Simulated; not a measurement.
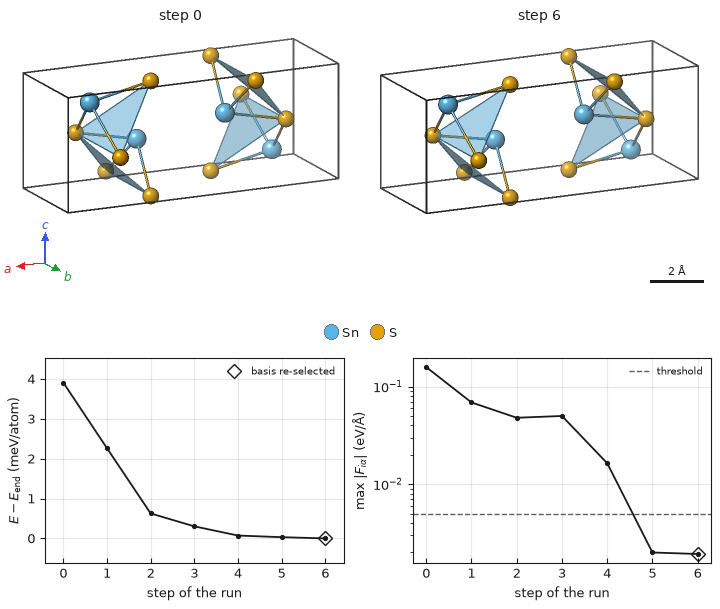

First and last geometry of a relaxation of solid SnS (set up in Pnma), with the history of the run. A polyhedral model of the cell of the calculation, seen from a free direction.

All numbers below come from DFT PBE, scalar-relativistic, plane waves, PAW. Set-up: plane-wave cutoff 420 eV; k-point mesh 4 × 8 × 6; occupations gaussian; smearing width 0.02 eV; no spin polarisation; cell and atoms relaxed; force threshold 0.005 eV/Å; at most 80 steps.

### Read the history and describe the run.

It converged. After 5 accepted moves (6 points after the start) the energy has fallen by 3.9 meV per atom. The largest force component goes from 0.16 to 0.0019 eV/Å. The pressure goes from 1.22 to 0.00 GPa. The SCF was repeated once at an unchanged geometry on a basis and grid sized afresh for the cell, which shifted the energy by less than 0.05 meV per atom at most. The largest moves relative to the cell, 0.060 Å, are those of S atoms. By element the largest moves are S 0.060 Å, Sn 0.001 Å. The volume changes by +0.4 %, with a 11.392 → 11.447 Å (+0.5 %), b 3.957 → 4.022 Å (+1.7 %), c 4.533 → 4.457 Å (−1.7 %). Near-neighbour distances that change, for instance: S–Sn 2.647 → 2.684 Å, S–Sn 2.630 → 2.658 Å. The space group stays Pnma (No. 62).

| step | E − E(0), meV/atom | largest force component, eV/Å | pressure, GPa | volume, Å³/atom | note |
| --- | --- | --- | --- | --- | --- |
| 0 | 0.00 | 0.1585 | 1.22 | 25.540 |  |
| 1 | -1.64 | 0.0688 | -0.54 | 26.131 |  |
| 2 | -3.28 | 0.0479 | -0.30 | 25.844 |  |
| 3 | -3.60 | 0.0500 | 0.34 | 25.446 |  |
| 4 | -3.84 | 0.0164 | -0.02 | 25.634 |  |
| 5 | -3.88 | 0.0020 | 0.00 | 25.650 |  |
| 6 | -3.91 | 0.0019 | 0.00 | 25.650 | same geometry, new basis |

Limits of the set-up: without a dispersion correction the spacing of layers or molecules that only dispersion holds together is unreliable.

Timing: a run of the PBE cell relaxation behind this (8 atoms in its input) took 43 s on 4 threads of Intel Xeon Platinum 8488C (Sapphire Rapids), with a peak memory of 0.93 GiB. Command: `dft run input.yaml --threads 4 --pin off --max-ram 8192MiB --backend cpu --events-out ev --progress --plain --runs-dir out`. The host was shared, so the time is rough. The program was a development build.
